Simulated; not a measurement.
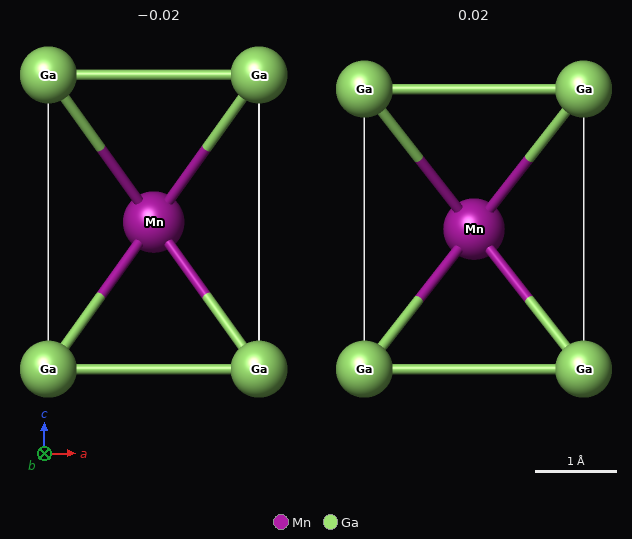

Crystalline MnGa (set up in P4/mmm), under biaxial strain in the a–b plane (c relaxed, atoms fixed by symmetry), with energies (extrapolated to zero smearing) counted from the relaxed crystal, which is the row at zero. The picture shows the first and the last member. Style: ball-and-stick. Shown: the cell of the calculation, along the b axis.

Computed with an electronic-structure code: DFT PBEsol, scalar-relativistic, plane waves, PAW. Set-up: plane-wave cutoff 420 eV; k-point mesh 16 × 16 × 12; occupations gaussian; smearing width 0.1 eV; collinear spin; force threshold 0.008 eV/Å.

```json
{"strain": "−0.02", "energy (meV/atom)": "7.82", "a (Å)": "2.619", "c (Å)": "3.658"}
{"strain": "−0.01", "energy (meV/atom)": "1.86", "a (Å)": "2.645", "c (Å)": "3.619"}
{"strain": "0.0", "energy (meV/atom)": "0.00", "a (Å)": "2.672", "c (Å)": "3.576"}
{"strain": "0.01", "energy (meV/atom)": "?", "a (Å)": "?", "c (Å)": "?"}
{"strain": "0.02", "energy (meV/atom)": "6.18", "a (Å)": "2.725", "c (Å)": "3.483"}
```

**Estimate the missing row from the others, and compare with the calculation.**

A parabola through three neighbouring rows (−0.01, 0.0, 0.02) gives, with Lagrange weights, (−0.3333)(1.86) + (1.0000)(0.00) + (0.3333)(6.18) = 1.44 meV/atom. The calculation gives 1.62 meV/atom (a = 2.699 Å, c = 3.530 Å). The estimate is 0.18 meV/atom too low. From the first member to the last: Ga–Ga 2.619 → 2.725 Å, Mn–Mn 2.619 → 2.725 Å, Ga–Mn 2.603 → 2.597 Å.

The whole series:

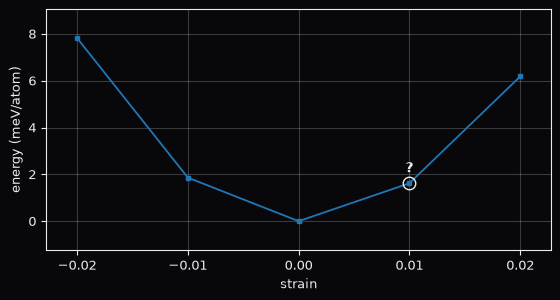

The cells carry a magnetic moment (2.4 to 2.3 μB per cell, summed over the sites, first to last member); only the order that this cell allows was tried.

Wall times with 2 atoms in the input, where recorded: PBEsol single point, 25 s; PBEsol cell relaxation (4 runs), 80 to 98 s each. They ran on one thread (processor not recorded). The times give a sense of scale, and aren't a controlled comparison. The program was a development build.
